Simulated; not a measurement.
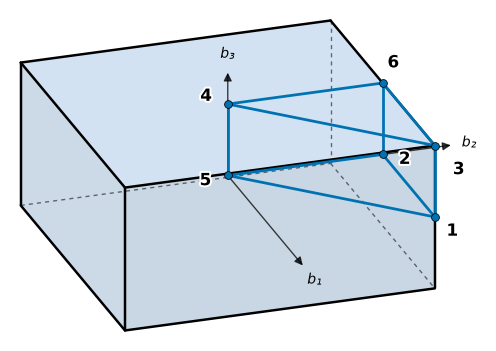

Crystal: Be₄B, coordinates from a relaxation with DFT PBE, scalar-relativistic, plane waves, PAW. The first Brillouin zone of a primitive tetragonal lattice (tP; extended symbol tP1) is drawn with its special points numbered. All values are computed from the atomic coordinates in the standard setting (tolerance 0.002 Å).

a = 3.347 Å, b = 3.347 Å, c = 7.007 Å, α = 90.00°, β = 90.00°, γ = 90.00°.

Labels and path follow the convention of Hinuma et al. (2017), as computed by seekpath; the arrows show the directions of the reciprocal primitive vectors b₁, b₂, b₃, in which coordinates are given.

**Which special point is each number?**

| no. | label | coordinates |
| --- | --- | --- |
| 1 | M | (1/2, 1/2, 0) |
| 2 | X | (0, 1/2, 0) |
| 3 | A | (1/2, 1/2, 1/2) |
| 4 | Z | (0, 0, 1/2) |
| 5 | Γ | (0, 0, 0) |
| 6 | R | (0, 1/2, 1/2) |

The PBE cell relaxation behind this (10 atoms in its input) took 64 s of wall time on one thread of Arm Neoverse V1, with a peak memory of 0.44 GiB. The host was shared with other jobs. The program was a development build.
